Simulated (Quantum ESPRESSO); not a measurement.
## HgTe: 7 runs along one coordinate

System: HgTe (Fm-3m, 2 atoms in the cell).
Method: Kohn-Sham DFT of a periodic cell, PBE, SSSP 1.3 efficiency PBE, no spin polarisation (Quantum ESPRESSO 7.5).

The 7 runs differ only in the geometry, by an even scaling of the cell at fixed fractional positions. The structure derives from an entry of the Crystallography Open Database.

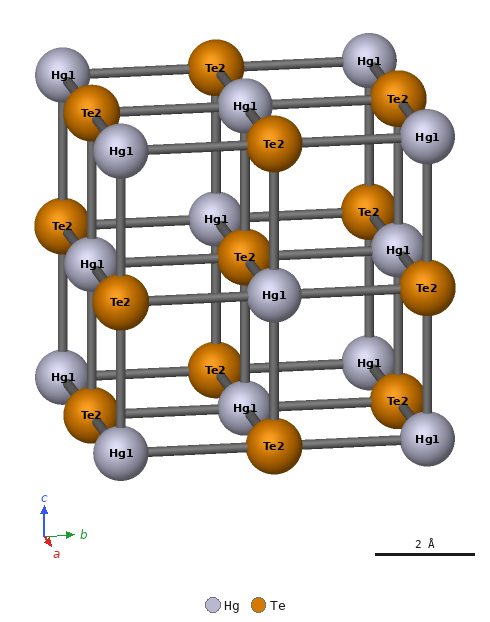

Figure 1. The structure of run 4 (ball-and-stick view of the cell 4 times as large as that of the calculation, set on its symmetry axes, seen slightly off an axis; atoms are numbered from 1 in the order of the input).

**Input of run 4**
```
&CONTROL
  calculation = 'scf'
  prefix = 'pwscf'
  outdir = './tmp'
  pseudo_dir = './pseudo'
  tprnfor = .true.
  tstress = .true.
  disk_io = 'low'
/
&SYSTEM
  ibrav = 0
  nat = 2
  ntyp = 2
  ecutwfc = 60
  ecutrho = 440
  nbnd = 20
  occupations = 'smearing'
  smearing = 'fd'
  degauss = 0.00367493
/
&ELECTRONS
  conv_thr = 4d-10
  electron_maxstep = 120
  mixing_beta = 0.5
/
ATOMIC_SPECIES
Hg   200.5920 Hg_ONCV_PBE-1.0.oncvpsp.upf
Te   127.6000 Te_pbe_v1.uspp.F.UPF
CELL_PARAMETERS angstrom
   0.0000000000    3.1800000000    3.1800000000
   3.1800000000    0.0000000000    3.1800000000
   3.1800000000    3.1800000000    0.0000000000
ATOMIC_POSITIONS crystal
Hg     0.0000000000    0.0000000000    0.0000000000
Te     0.5000000000    0.5000000000    0.5000000000
K_POINTS automatic
7 7 7 0 0 0
```

**File pp_density.in of run 4**
```
&INPUTPP
  prefix = 'pwscf'
  outdir = './tmp'
  filplot = 'density.dat'
  plot_num = 0
/
&PLOT
  nfile = 1
  filepp(1) = 'density.dat'
  iflag = 3
  output_format = 6
  fileout = 'density.cube'
/
```

**File pp_potential.in of run 4**
```
&INPUTPP
  prefix = 'pwscf'
  outdir = './tmp'
  filplot = 'potential.dat'
  plot_num = 11
/
&PLOT
  nfile = 1
  filepp(1) = 'potential.dat'
  iflag = 3
  output_format = 6
  fileout = 'potential.cube'
/
```

Command:
```bash
OMP_NUM_THREADS=1 pw.x -in pw.in > pw.out
OMP_NUM_THREADS=1 pp.x -in pp_density.in > pp_density.out
OMP_NUM_THREADS=1 pp.x -in pp_potential.in > pp_potential.out
```

Run 3 has the same physical settings and fractional positions; its lattice vectors (Å) are:
```
   0.000000    3.158657    3.158657
   3.158657    0.000000    3.158657
   3.158657    3.158657    0.000000
```

**Results, with one run withheld**

```tsv
run	volume per atom (Å³)	free energy per atom, from the lowest run given (meV)	pressure (GPa)
1	30.228	0.00	−2.00
2	30.871	9.34	−2.71
3	31.514	?	?
4	32.157	35.68	−3.86
5	32.801	51.96	−4.31
6	33.444	69.92	−4.70
7	34.087	89.29	−5.02
```

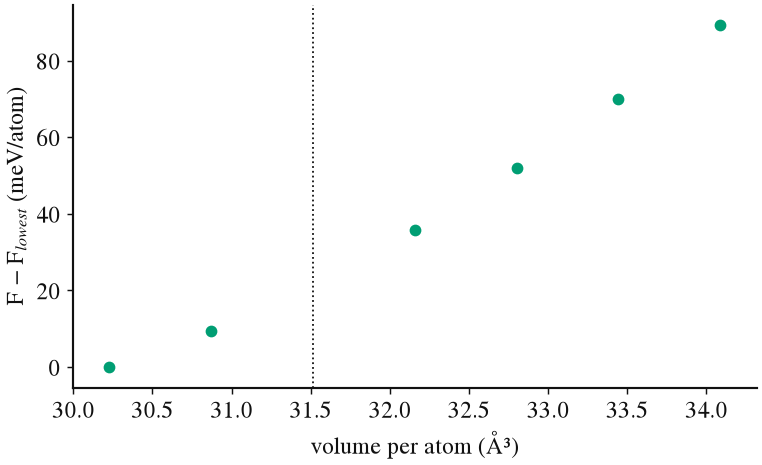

Figure 2. Free energy per atom of the runs given; the dotted line marks run 3.

Estimate the energy of run 3 from the others.

A cubic polynomial in V^(−2/3) (the Birch–Murnaghan form), fitted to the 6 runs given, misses them by at most 0.01 meV per atom. With x = V^(−2/3) − 0.09877 Å⁻², it reads F = 37.07 − 11808 x + 7.0861e+05 x² + 6.3764e+06 x³ (meV per atom). At run 3 it gives 21.36 meV per atom, and the run itself gives 21.36. The slope of the fit gives a pressure −dF/dV of −3.29 GPa there, and the run prints −3.33 GPa. The fit has no minimum inside this range.

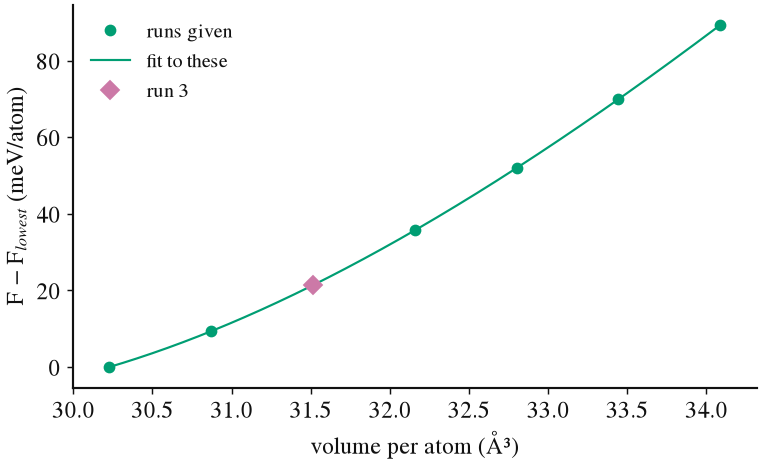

Figure 3. The fit and the withheld run.

**Some lines of the output (run 3)**
```
[...]
     number of k points=    20  Fermi-Dirac smearing, width (Ry)=  0.0037
     total energy              =    -336.62430031 Ry
     total energy              =    -336.63834579 Ry
     total energy              =    -336.63975278 Ry
     total energy              =    -336.63981426 Ry
     total energy              =    -336.63982342 Ry
     total energy              =    -336.63982398 Ry
     total energy              =    -336.63982403 Ry
     total energy              =    -336.63982406 Ry
     the Fermi energy is     7.8945 ev
!    total energy              =    -336.63982406 Ry
     The total energy is F=E-TS. E is the sum of the following terms:
     Computing stress (Cartesian axis) and pressure
          total   stress  (Ry/bohr**3)                   (kbar)     P=      -33.30
```

Notes: Spin–orbit coupling is left out, which matters for Hg.

Cost: 7 timed runs behind this (PBE single point; inputs of 2 atoms) took 30 to 36 s of wall time each (median 32 s), on one thread of Arm Neoverse V2. The hosts were shared with other jobs.
